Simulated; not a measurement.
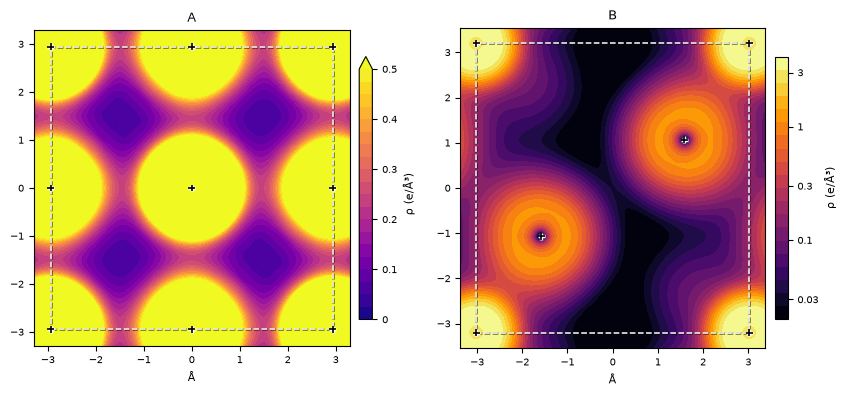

The valence electron density of 2 systems, each on a plane through atoms (crosses mark nuclei in the plane).

Computed with DFT, r2SCAN, PAW with the program's default frozen-core files, scalar-relativistic.

System 1: ZrS2, the (110) plane of the conventional cell. Space group P-3m1; a structure from a database of computed crystals, not necessarily the ambient phase.

```xyz
3
Lattice="3.6914 0.0000 0.0000 -1.8457 3.1968 0.0000 0.0000 0.0000 6.0411" Properties=species:S:1:pos:R:3 pbc="T T T"
Zr    0.0000    0.0000    0.0000
S     1.8457    1.0656    4.6038
S     0.0000    2.1312    1.4372
```

System 2: HgSe, the (010) plane of the conventional cell. Space group Fm-3m; a structure from a database of computed crystals, not necessarily the ambient phase; computed pressure about −4 GPa in this cell.

```
Hg Se
1.0
     5.88567    0.00000    0.00000
     0.00000    5.88567    0.00000
     0.00000    0.00000    5.88567
Hg Se
4 4
Direct
  0.00000 0.00000 0.00000
  0.50000 0.50000 0.00000
  0.50000 0.00000 0.50000
  0.00000 0.50000 0.50000
  0.50000 0.00000 0.00000
  0.00000 0.50000 0.00000
  0.00000 0.00000 0.50000
  0.50000 0.50000 0.50000
```

**Match each panel to its system.**

Panel A is system 2, HgSe: the plane holds Hg and Se. Hg–Se (2.94 Å): ρ at the midpoint is about 0.24 e/Å³. Panel B is system 1, ZrS2: the plane holds Zr and S. Zr–S (2.57 Å): ρ is about 0.44 e/Å³ halfway.

Of two timed runs behind this (inputs of 2 to 3 atoms), the shorter took 11 s of wall time and the longer 44 s, on one thread (processor not recorded). Launch command of the longer: `dft run input.yaml --threads 1 --pin off --max-ram 4096MiB --backend cpu --events-out ev --progress --plain --runs-dir out`. The program was a development build.
